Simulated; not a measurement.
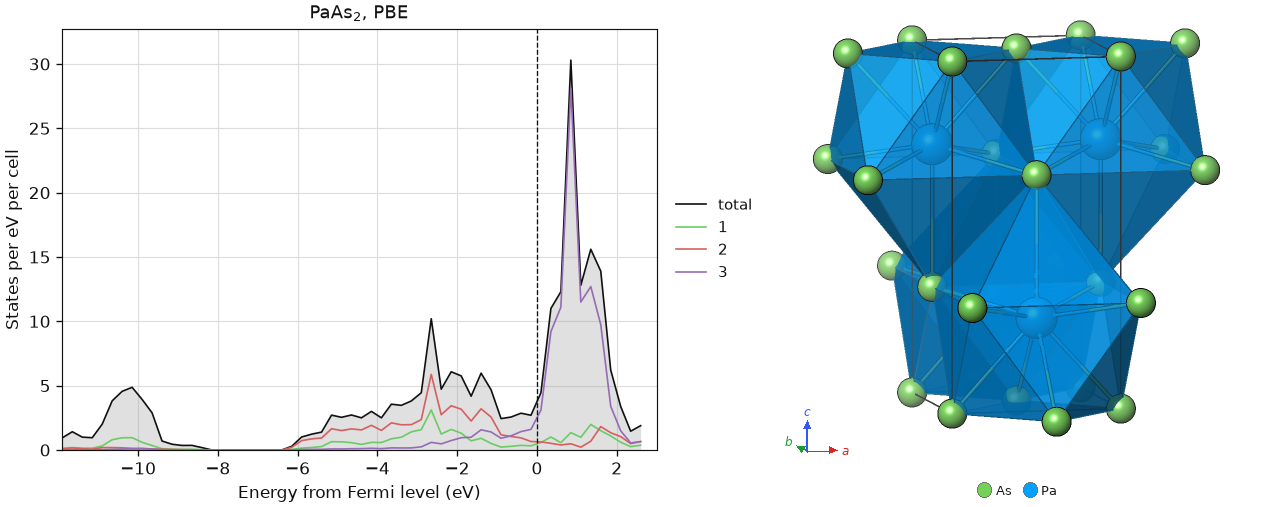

Density of states, beside the structure. Energies are counted from the Fermi level. The partial curves are projected on Löwdin-orthogonalised atomic shells.

Structure: PaAs₂, space group P4/nmm (No. 129), 6 atoms in the cell, a database entry, rescaled.

Computed with an electronic-structure code: DFT with PBE, PAW plane waves, no spin polarisation, 9×9×4 k mesh, Fermi-Dirac smearing of 0.1 eV.

Question: Assign each number in the legend. The candidates: As 4p, Pa 5f, Pa 6d.

Answer: 1 is Pa 6d; 2 is As 4p; 3 is Pa 5f.

Question: Metal or insulator, and how many states lie at the Fermi level?

Answer: It is a metal. The density of states at the Fermi level isn't well fixed here: it changes fast, and within 0.3 eV it runs from 2.7 to 9.7 per eV and cell.

The atoms aren't at rest in this cell (largest force 1.4 eV/Å), so the relaxed material can differ. The cell is at 7 GPa in this functional. Spin-orbit coupling is left out, which matters for Pa.

Run time: the run behind this (6 atoms in its input) took 64 s (wall time) on one thread (processor not recorded). The program was a development build.
